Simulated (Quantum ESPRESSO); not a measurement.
# Density-of-states run, with input and output: BN (part 1 of 2)

System: BN (F-43m, 2 atoms in the cell).
Method: Kohn-Sham DFT of a periodic cell, PBEsol, GBRV 1.5 PBEsol, no spin polarisation (Quantum ESPRESSO 7.5).

The structure derives from a Materials Project entry.

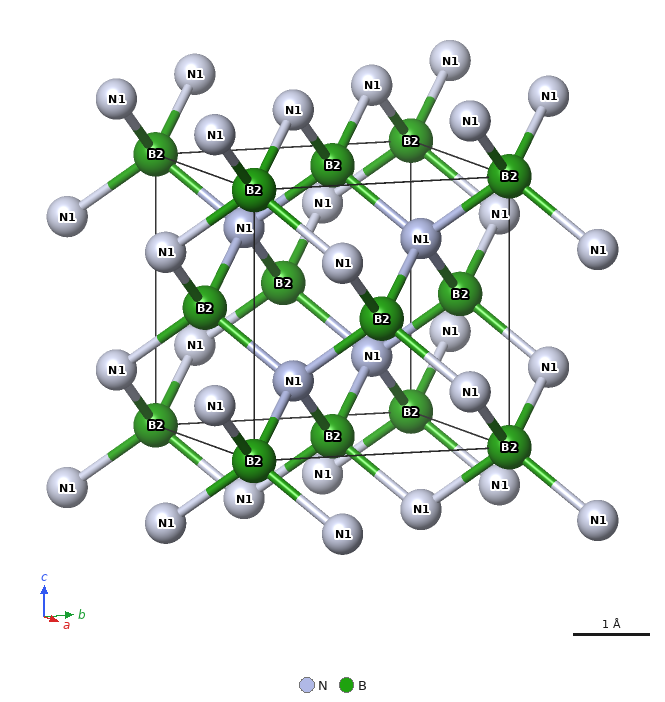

*The input geometry (ball-and-stick view of the cell 4 times as large as that of the calculation, set on its symmetry axes, seen slightly off an axis; neighbours outside the cell are drawn fainter; atoms are numbered from 1 in the order of the input). An atom can appear more than once, as a periodic image.*

**The input**
```
&CONTROL
  calculation = 'scf'
  prefix = 'pwscf'
  outdir = './tmp'
  pseudo_dir = './pseudo'
  tprnfor = .true.
  tstress = .true.
  disk_io = 'low'
/
&SYSTEM
  space_group = 216
  A = 3.626002
  nat = 2
  ntyp = 2
  ecutwfc = 45
  ecutrho = 360
  nbnd = 9
  occupations = 'smearing'
  smearing = 'gaussian'
  degauss = 0.00999582
/
&ELECTRONS
  conv_thr = 4d-10
  electron_maxstep = 120
  mixing_beta = 0.5
/
ATOMIC_SPECIES
N     14.0070 n_pbesol_v1.2.uspp.F.UPF
B     10.8100 b_pbesol_v1.4.uspp.F.UPF
ATOMIC_POSITIONS crystal_sg
N      0.2500000000    0.2500000000    0.7500000000
B      0.0000000000    0.0000000000    0.0000000000
K_POINTS automatic
13 13 13 0 0 0
```

**File nscf.in**
```
&CONTROL
  calculation = 'nscf'
  prefix = 'pwscf'
  outdir = './tmp'
  pseudo_dir = './pseudo'
  disk_io = 'low'
/
&SYSTEM
  space_group = 216
  A = 3.626002
  nat = 2
  ntyp = 2
  ecutwfc = 45
  ecutrho = 360
  nbnd = 9
  occupations = 'tetrahedra_opt'
/
&ELECTRONS
  conv_thr = 1d-08
  electron_maxstep = 120
  mixing_beta = 0.5
/
ATOMIC_SPECIES
N     14.0070 n_pbesol_v1.2.uspp.F.UPF
B     10.8100 b_pbesol_v1.4.uspp.F.UPF
ATOMIC_POSITIONS crystal_sg
N      0.2500000000    0.2500000000    0.7500000000
B      0.0000000000    0.0000000000    0.0000000000
K_POINTS automatic
20 20 20 0 0 0
```

**File dos.in**
```
&DOS
  prefix = 'pwscf'
  outdir = './tmp'
  fildos = 'dos.dat'
  Emin = -2
  Emax = 23
  DeltaE = 0.05
/
```

Run as:
```bash
OMP_NUM_THREADS=1 pw.x -in pw.in > pw.out
OMP_NUM_THREADS=1 pw.x -in nscf.in > nscf.out
OMP_NUM_THREADS=1 dos.x -in dos.in > dos.out
```

**Log**
```
This program is part of the open-source Quantum ESPRESSO suite
     for quantum simulation of materials; please cite
         "P. Giannozzi et al., J. Phys.:Condens. Matter 21 395502 (2009);
         "P. Giannozzi et al., J. Phys.:Condens. Matter 29 465901 (2017);
         "P. Giannozzi et al., J. Chem. Phys. 152 154105 (2020);
          URL
     in publications or presentations arising from this work. More details at

     G-vector sticks info
     --------------------
     sticks:   dense  smooth     PW     G-vecs:    dense   smooth      PW
     Sum         583     295     97                 9377     3287     645

     Using Slab Decomposition

     bravais-lattice index     =            2
     lattice parameter (alat)  =       6.8522  a.u.
     unit-cell volume          =      80.4305 (a.u.)^3
     number of atoms/cell      =            2
     number of atomic types    =            2
     number of electrons       =         8.00
     number of Kohn-Sham states=            9
     kinetic-energy cutoff     =      45.0000  Ry
     charge density cutoff     =     360.0000  Ry
     scf convergence threshold =      4.0E-10
     mixing beta               =       0.5000
     number of iterations used =            8  plain     mixing
     Exchange-correlation= SLA  PW   PSX  PSC
                           (   1   4  10   8   0   0   0)

     celldm(1)=   6.852151  celldm(2)=   0.000000  celldm(3)=   0.000000
     celldm(4)=   0.000000  celldm(5)=   0.000000  celldm(6)=   0.000000

     crystal axes: (cart. coord. in units of alat)
               a(1) = (  -0.500000   0.000000   0.500000 )
               a(2) = (   0.000000   0.500000   0.500000 )
               a(3) = (  -0.500000   0.500000   0.000000 )

     reciprocal axes: (cart. coord. in units 2 pi/alat)
               b(1) = ( -1.000000 -1.000000  1.000000 )
               b(2) = (  1.000000  1.000000  1.000000 )
               b(3) = ( -1.000000  1.000000 -1.000000 )

     PseudoPot. # 1 for N  read from file:
     n_pbesol_v1.2.uspp.F.UPF
     Pseudo is Ultrasoft + core correction, Zval =  5.0
     Generated by new atomic code, or converted to UPF format
     Using radial grid of  729 points,  4 beta functions with:
                l(1) =   0
                l(2) =   0
                l(3) =   1
                l(4) =   1
     Q(r) pseudized with  8 coefficients,  rinner =    0.900   0.900   0.900

     PseudoPot. # 2 for B  read from file:
     b_pbesol_v1.4.uspp.F.UPF
     Pseudo is Ultrasoft + core correction, Zval =  3.0
     Generated by new atomic code, or converted to UPF format
     Using radial grid of  781 points,  4 beta functions with:
                l(1) =   0
                l(2) =   0
                l(3) =   1
                l(4) =   1
     Q(r) pseudized with  8 coefficients,  rinner =    1.100   1.100   1.100

     atomic species   valence    mass     pseudopotential
     N                 5.00    14.00700     N ( 1.00)
     B                 3.00    10.81000     B ( 1.00)

     24 Sym. Ops. (no inversion) found

   Cartesian axes

     site n.     atom                  positions (alat units)
         1        N      tau(   1) = (  -0.2500000   0.2500000   0.2500000  )
         2        B      tau(   2) = (   0.0000000   0.0000000   0.0000000  )

     number of k points=    84  Gaussian smearing, width (Ry)=  0.0100
                       cart. coord. in units 2pi/alat
        k(    1) = (   0.0000000   0.0000000   0.0000000), wk =   0.0009103
        k(    2) = (  -0.0769231   0.0769231  -0.0769231), wk =   0.0072827
        k(    3) = (  -0.1538462   0.1538462  -0.1538462), wk =   0.0072827
        k(    4) = (  -0.2307692   0.2307692  -0.2307692), wk =   0.0072827
        k(    5) = (  -0.3076923   0.3076923  -0.3076923), wk =   0.0072827
        k(    6) = (  -0.3846154   0.3846154  -0.3846154), wk =   0.0072827
        k(    7) = (  -0.4615385   0.4615385  -0.4615385), wk =   0.0072827
        k(    8) = (   0.0000000   0.1538462   0.0000000), wk =   0.0054620
        k(    9) = (  -0.0769231   0.2307692  -0.0769231), wk =   0.0218480
        k(   10) = (  -0.1538462   0.3076923  -0.1538462), wk =   0.0218480
        k(   11) = (  -0.2307692   0.3846154  -0.2307692), wk =   0.0218480
        k(   12) = (  -0.3076923   0.4615385  -0.3076923), wk =   0.0218480
        k(   13) = (  -0.3846154   0.5384615  -0.3846154), wk =   0.0218480
        k(   14) = (   0.5384615  -0.3846154   0.5384615), wk =   0.0218480
        k(   15) = (   0.4615385  -0.3076923   0.4615385), wk =   0.0218480
        k(   16) = (   0.3846154  -0.2307692   0.3846154), wk =   0.0218480
        k(   17) = (   0.3076923  -0.1538462   0.3076923), wk =   0.0218480
        k(   18) = (   0.2307692  -0.0769231   0.2307692), wk =   0.0218480
        k(   19) = (   0.1538462   0.0000000   0.1538462), wk =   0.0109240
        k(   20) = (   0.0000000   0.3076923   0.0000000), wk =   0.0054620
        k(   21) = (  -0.0769231   0.3846154  -0.0769231), wk =   0.0218480
        k(   22) = (  -0.1538462   0.4615385  -0.1538462), wk =   0.0218480
        k(   23) = (  -0.2307692   0.5384615  -0.2307692), wk =   0.0218480
        k(   24) = (  -0.3076923   0.6153846  -0.3076923), wk =   0.0218480
        k(   25) = (   0.6153846  -0.3076923   0.6153846), wk =   0.0218480
        k(   26) = (   0.5384615  -0.2307692   0.5384615), wk =   0.0218480
        k(   27) = (   0.4615385  -0.1538462   0.4615385), wk =   0.0218480
        k(   28) = (   0.3846154  -0.0769231   0.3846154), wk =   0.0218480
        k(   29) = (   0.3076923   0.0000000   0.3076923), wk =   0.0109240
        k(   30) = (   0.0000000   0.4615385   0.0000000), wk =   0.0054620
        k(   31) = (  -0.0769231   0.5384615  -0.0769231), wk =   0.0218480
        k(   32) = (  -0.1538462   0.6153846  -0.1538462), wk =   0.0218480
        k(   33) = (  -0.2307692   0.6923077  -0.2307692), wk =   0.0218480
        k(   34) = (   0.6923077  -0.2307692   0.6923077), wk =   0.0218480
        k(   35) = (   0.6153846  -0.1538462   0.6153846), wk =   0.0218480
        k(   36) = (   0.5384615  -0.0769231   0.5384615), wk =   0.0218480
        k(   37) = (   0.4615385   0.0000000   0.4615385), wk =   0.0109240
        k(   38) = (   0.0000000   0.6153846   0.0000000), wk =   0.0054620
        k(   39) = (  -0.0769231   0.6923077  -0.0769231), wk =   0.0218480
        k(   40) = (  -0.1538462   0.7692308  -0.1538462), wk =   0.0218480
        k(   41) = (   0.7692308  -0.1538462   0.7692308), wk =   0.0218480
        k(   42) = (   0.6923077  -0.0769231   0.6923077), wk =   0.0218480
        k(   43) = (   0.6153846   0.0000000   0.6153846), wk =   0.0109240
        k(   44) = (   0.0000000   0.7692308   0.0000000), wk =   0.0054620
        k(   45) = (  -0.0769231   0.8461538  -0.0769231), wk =   0.0218480
        k(   46) = (   0.8461538  -0.0769231   0.8461538), wk =   0.0218480
        k(   47) = (   0.7692308   0.0000000   0.7692308), wk =   0.0109240
        k(   48) = (   0.0000000   0.9230769   0.0000000), wk =   0.0054620
        k(   49) = (   0.9230769   0.0000000   0.9230769), wk =   0.0109240
        k(   50) = (  -0.1538462   0.3076923   0.0000000), wk =   0.0218480
        k(   51) = (  -0.2307692   0.3846154  -0.0769231), wk =   0.0436959
        k(   52) = (  -0.3076923   0.4615385  -0.1538462), wk =   0.0436959
        k(   53) = (  -0.3846154   0.5384615  -0.2307692), wk =   0.0436959
        k(   54) = (   0.5384615  -0.3846154   0.6923077), wk =   0.0436959
        k(   55) = (  -0.1538462   0.4615385   0.0000000), wk =   0.0218480
        k(   56) = (  -0.2307692   0.5384615  -0.0769231), wk =   0.0436959
        k(   57) = (  -0.3076923   0.6153846  -0.1538462), wk =   0.0436959
        k(   58) = (   0.6153846  -0.3076923   0.7692308), wk =   0.0436959
        k(   59) = (   0.5384615  -0.2307692   0.6923077), wk =   0.0436959
        k(   60) = (   0.4615385  -0.1538462   0.6153846), wk =   0.0436959
        k(   61) = (   0.3846154  -0.0769231   0.5384615), wk =   0.0436959
        k(   62) = (   0.3076923   0.0000000   0.4615385), wk =   0.0218480
        k(   63) = (  -0.1538462   0.6153846   0.0000000), wk =   0.0218480
        k(   64) = (  -0.2307692   0.6923077  -0.0769231), wk =   0.0436959
        k(   65) = (   0.6923077  -0.2307692   0.8461538), wk =   0.0436959
        k(   66) = (   0.6153846  -0.1538462   0.7692308), wk =   0.0436959
        k(   67) = (   0.5384615  -0.0769231   0.6923077), wk =   0.0436959
        k(   68) = (   0.4615385   0.0000000   0.6153846), wk =   0.0218480
        k(   69) = (  -0.1538462   0.7692308   0.0000000), wk =   0.0218480
        k(   70) = (   0.7692308  -0.1538462   0.9230769), wk =   0.0436959
        k(   71) = (   0.6923077  -0.0769231   0.8461538), wk =   0.0436959
        k(   72) = (   0.6153846   0.0000000   0.7692308), wk =   0.0218480
        k(   73) = (   0.8461538  -0.0769231   1.0000000), wk =   0.0218480
        k(   74) = (   0.7692308   0.0000000   0.9230769), wk =   0.0218480
        k(   75) = (  -0.3076923   0.6153846   0.0000000), wk =   0.0218480
        k(   76) = (   0.6153846  -0.3076923   0.9230769), wk =   0.0436959
        k(   77) = (   0.5384615  -0.2307692   0.8461538), wk =   0.0436959
        k(   78) = (   0.6923077  -0.2307692   1.0000000), wk =   0.0218480
        k(   79) = (   0.6153846  -0.1538462   0.9230769), wk =   0.0436959
        k(   80) = (   0.5384615  -0.0769231   0.8461538), wk =   0.0436959
        k(   81) = (   0.4615385   0.0000000   0.7692308), wk =   0.0218480
        k(   82) = (   0.6923077  -0.0769231   1.0000000), wk =   0.0218480
        k(   83) = (   0.6153846   0.0000000   0.9230769), wk =   0.0218480
        k(   84) = (   0.5384615  -0.0769231   1.0000000), wk =   0.0218480

     Dense  grid:     9377 G-vectors     FFT dimensions: (  30,  30,  30)

     Smooth grid:     3287 G-vectors     FFT dimensions: (  24,  24,  24)

     Initial potential from superposition of free atoms

     starting charge       7.9997, renormalised to       8.0000
     Starting wfcs are    8 randomized atomic wfcs +    1 random wfcs

     Self-consistent Calculation

     iteration #  1     ecut=    45.00 Ry     beta= 0.50
     Davidson diagonalization with overlap
     ethr =  1.00E-02,  avg # of iterations =  4.3

     total energy              =     -26.60882326 Ry
     estimated scf accuracy    <       0.20693380 Ry

     iteration #  2     ecut=    45.00 Ry     beta= 0.50
     Davidson diagonalization with overlap
     ethr =  2.59E-03,  avg # of iterations =  1.2

     total energy              =     -26.64588278 Ry
     estimated scf accuracy    <       0.02159682 Ry

     iteration #  3     ecut=    45.00 Ry     beta= 0.50
     Davidson diagonalization with overlap
     ethr =  2.70E-04,  avg # of iterations =  1.1

     total energy              =     -26.64771309 Ry
     estimated scf accuracy    <       0.00300672 Ry

     iteration #  4     ecut=    45.00 Ry     beta= 0.50
     Davidson diagonalization with overlap
     ethr =  3.76E-05,  avg # of iterations =  1.1

     total energy              =     -26.64787759 Ry
     estimated scf accuracy    <       0.00004314 Ry

     iteration #  5     ecut=    45.00 Ry     beta= 0.50
     Davidson diagonalization with overlap
     ethr =  5.39E-07,  avg # of iterations =  3.2

     total energy              =     -26.64788764 Ry
     estimated scf accuracy    <       0.00000303 Ry

     iteration #  6     ecut=    45.00 Ry     beta= 0.50
     Davidson diagonalization with overlap
     ethr =  3.79E-08,  avg # of iterations =  1.8

     total energy              =     -26.64788839 Ry
     estimated scf accuracy    <       0.00000005 Ry

     iteration #  7     ecut=    45.00 Ry     beta= 0.50
     Davidson diagonalization with overlap
     ethr =  6.74E-10,  avg # of iterations =  3.0

     total energy              =     -26.64788843 Ry
     estimated scf accuracy    <       0.00000001 Ry

     iteration #  8     ecut=    45.00 Ry     beta= 0.50
     Davidson diagonalization with overlap
     ethr =  1.38E-10,  avg # of iterations =  1.1

     End of self-consistent calculation

          k = 0.0000 0.0000 0.0000 (   411 PWs)   bands (ev):

    -9.1605  10.9829  10.9829  10.9829  19.7103  19.7103  19.7103  21.1316
    35.3186

          k =-0.0769 0.0769-0.0769 (   405 PWs)   bands (ev):

    -9.0168  10.1950  10.8279  10.8279  19.8774  19.9453  19.9453  21.6300
    35.1412

          k =-0.1538 0.1538-0.1538 (   402 PWs)   bands (ev):

    -8.5900   8.3319  10.4403  10.4403  20.1452  20.5112  20.5112  22.8285
    34.6499

          k =-0.2308 0.2308-0.2308 (   404 PWs)   bands (ev):

    -7.8959   6.0801   9.9722   9.9722  20.4160  21.1002  21.1002  24.0874
    34.1149

          k =-0.3077 0.3077-0.3077 (   407 PWs)   bands (ev):

    -6.9735   3.8252   9.5462   9.5462  20.6680  21.4611  21.4611  25.0546
    33.8271

          k =-0.3846 0.3846-0.3846 (   413 PWs)   bands (ev):

    -5.9272   1.8303   9.2340   9.2340  20.8601  21.5702  21.5702  25.6614
    33.8500

          k =-0.4615 0.4615-0.4615 (   410 PWs)   bands (ev):

    -5.0742   0.4875   9.0708   9.0708  20.9618  21.5670  21.5670  25.9465
    34.0115

          k = 0.0000 0.1538 0.0000 (   407 PWs)   bands (ev):

    -8.9690  10.4731  10.5091  10.5091  19.3954  20.3422  20.3422  21.6924
    33.8265

          k =-0.0769 0.2308-0.0769 (   401 PWs)   bands (ev):

    -8.6367   8.9608  10.0142  10.4187  19.4147  20.8494  21.0397  22.5450
    32.2308

          k =-0.1538 0.3077-0.1538 (   401 PWs)   bands (ev):

    -8.0315   6.8550   9.5059  10.0622  19.8155  21.2249  21.7320  23.6516
    31.5156

          k =-0.2308 0.3846-0.2308 (   409 PWs)   bands (ev):

    -7.1827   4.6209   9.0965   9.5822  20.2593  21.5190  22.1536  24.5793
    31.7676

          k =-0.3077 0.4615-0.3077 (   409 PWs)   bands (ev):

    -6.1653   2.5426   8.8459   9.1125  20.5823  21.6496  22.2373  25.3774
    32.5346

          k =-0.3846 0.5385-0.3846 (   411 PWs)   bands (ev):

    -5.1983   0.9412   8.7373   8.7781  20.8137  21.6554  22.1115  25.9769
    33.1600

          k = 0.5385-0.3846 0.5385 (   407 PWs)   bands (ev):

    -4.8537   0.4353   8.5067   8.8939  21.0361  21.6043  21.9289  26.1797
    33.4455

          k = 0.4615-0.3077 0.4615 (   412 PWs)   bands (ev):

    -5.4892   1.3927   8.4499   9.1761  21.2154  21.5692  21.7448  25.9066
    33.4709

          k = 0.3846-0.2308 0.3846 (   409 PWs)   bands (ev):

    -6.5152   3.2015   8.5806   9.5904  21.1107  21.4966  21.6897  25.2509
    33.3532

          k = 0.3077-0.1538 0.3077 (   410 PWs)   bands (ev):

    -7.4900   5.3546   8.8964  10.0774  20.8222  21.0741  21.6535  24.3805
    32.8823

          k = 0.2308-0.0769 0.2308 (   399 PWs)   bands (ev):

    -8.2625   7.5545   9.3791  10.5397  20.4376  20.5008  21.2559  23.3712
    33.1362

          k = 0.1538 0.0000 0.1538 (   407 PWs)   bands (ev):

    -8.7787   9.3713  10.0520  10.8349  20.0228  20.0266  20.6495  22.3006
    34.2911

          k = 0.0000 0.3077 0.0000 (   399 PWs)   bands (ev):

    -8.4010   9.1823   9.4333   9.4333  18.7434  21.8819  21.8819  22.6195
    30.3665

          k =-0.0769 0.3846-0.0769 (   407 PWs)   bands (ev):

    -7.8912   7.5073   8.8699   9.2656  18.6726  22.4413  22.7367  23.1811
    29.6289

          k =-0.1538 0.4615-0.1538 (   406 PWs)   bands (ev):

    -7.1304   5.4598   8.4362   8.8484  19.0224  22.8150  23.3240  23.6139
    30.0464
```

The Quantum ESPRESSO run behind this (2 atoms in its input) took 32 s of wall time on one thread of AMD EPYC 7B13 (Zen 3). The host was shared with other jobs.
